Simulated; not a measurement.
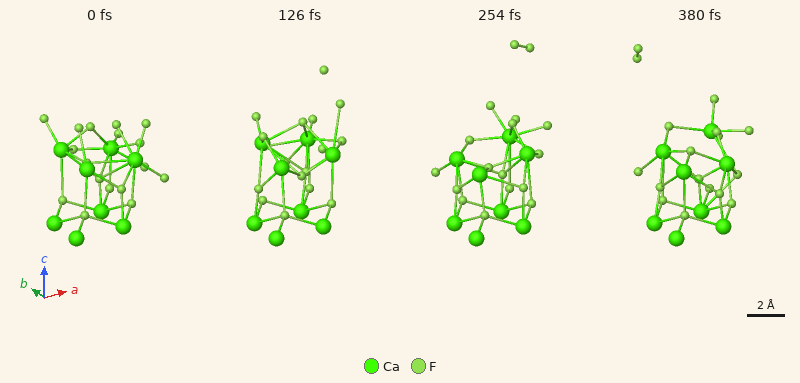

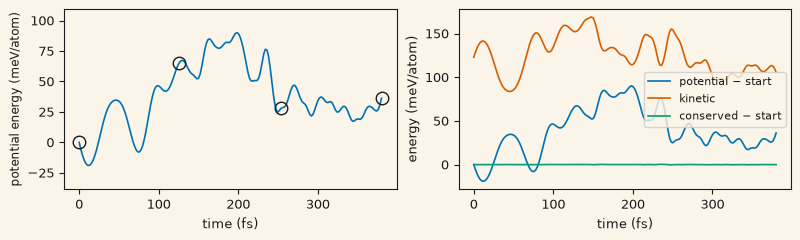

Molecular dynamics of F on CaF2(111) (25 atoms in the cell), 380 fs long. It starts from the last geometry of an earlier run, with fresh velocities. Frames and the history of the run. A ball-and-stick model of the simulation cell, with the vacuum cut short, seen slightly off an axis. Atoms that leave the cell re-enter on the other side. Bonds to atoms that aren't drawn are left out.

The calculation used an electronic-structure code, DFT LDA, scalar-relativistic, plane waves, PAW. Set-up: plane-wave cutoff 420 eV; k-point mesh 1 × 1 × 1; Fermi-Dirac smearing 0.02 eV; spin collinear; 8 atoms held fixed; Nosé-Hoover thermostat (NVT); set temperature 1400 K; time step 2 fs; thermostat time 50.0 fs.

### What do the frames and curves show?

In the second half of the run the atoms are, in the root-mean-square, this far from where they began (common drift taken out): F 2.06 Å, Ca 0.62 Å. Against the typical shortest distance between atoms in the first frame, about 2.1 Å these are large excursions, but over 380 fs one can't yet tell strong vibration from the start of diffusion. 6 of the 17 free atoms end more than three quarters of that spacing from the start. The mean temperature in the second half is 1348 K (standard deviation 181 K). The temperature is still falling (1673 K in the second quarter, 1216 K in the last), so the run isn't equilibrated. The potential energy still changes at the end, so equilibrium isn't shown. The potential energy in the second half lies on average 40.6 meV per atom above the first frame.

Limits of the set-up: the periodic images lie only 7.8 Å apart, so the values are limited by the cell's size.

Cost: 46 min on 2 threads of Arm Neoverse V1, on a shared host, peak memory 0.99 GiB.

PAW datasets: the set soft_1.
